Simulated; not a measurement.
```yaml
crystal:
  lattice:
    - [3.55157, 0.00000, 0.00000]
    - [-1.77579, 3.07575, 0.00000]
    - [0.00000, 0.00000, 5.08825]
  atoms:
    - { symbol: Pt, position: [0.00000, 0.00000, 0.00000] }
    - { symbol: S, position: [0.33333, 0.66667, 0.24027] }
    - { symbol: S, position: [0.66667, 0.33333, 0.75973] }
```

Space group P-3m1.

Computed with DFT r2SCAN+D3(BJ), scalar-relativistic, plane waves, PAW.

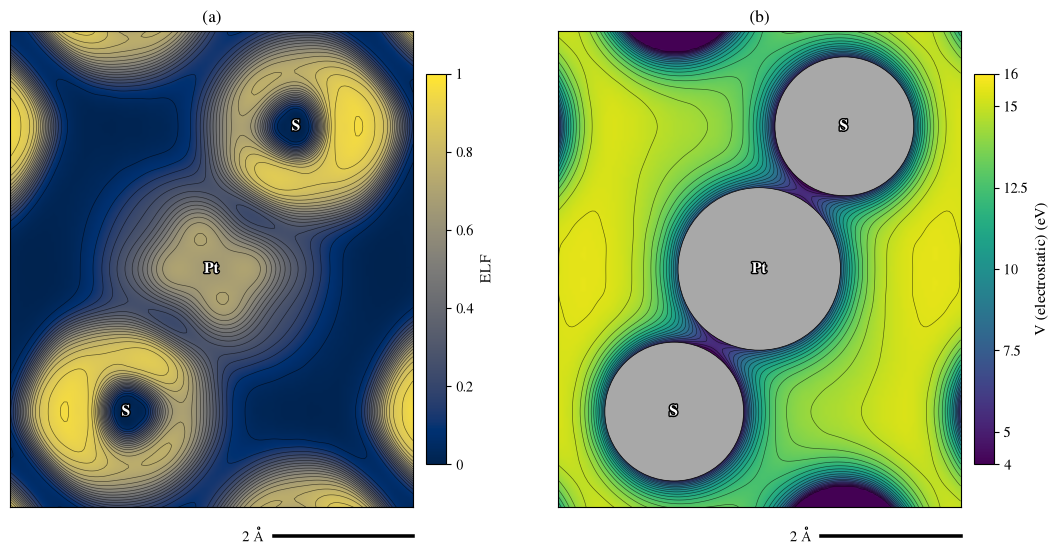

PtS₂. (a) ELF; (b) electrostatic potential (local pseudopotential plus Hartree) felt by an electron on the (110) plane of the conventional cell. Grey discs cover the atomic cores in the potential map.

Core electrons are frozen (PAW), and the valence fields are smoothed inside the atomic spheres.

What do the fields say about this system?

Answer.
- Atoms in the plane: Pt and S.
- Pt–S (2.39 Å): the ELF peaks at about 0.90 in the valence shell of S, 0.8 Å from its nucleus, and is about 0.50 at the midpoint.
- The features right at Pt lie inside the PAW spheres, where the map follows smoothed inner orbitals and isn't to be read closely.
- Outside the cores the potential energy rises away from the atoms and is highest about 2.2 Å from the nearest atoms; its zero is arbitrary.

Timing: the r2SCAN+D3(BJ) cell relaxation behind this (3 atoms in its input) needed 15 s on 2 threads of Intel Xeon Platinum 8488C (Sapphire Rapids), with a peak memory of 0.55 GiB. Command: `dft run input.yaml --threads 2 --pin off --max-ram 5120MiB --backend cpu --events-out ev --progress --plain --runs-dir out`. The host was shared, and the program was a development build.
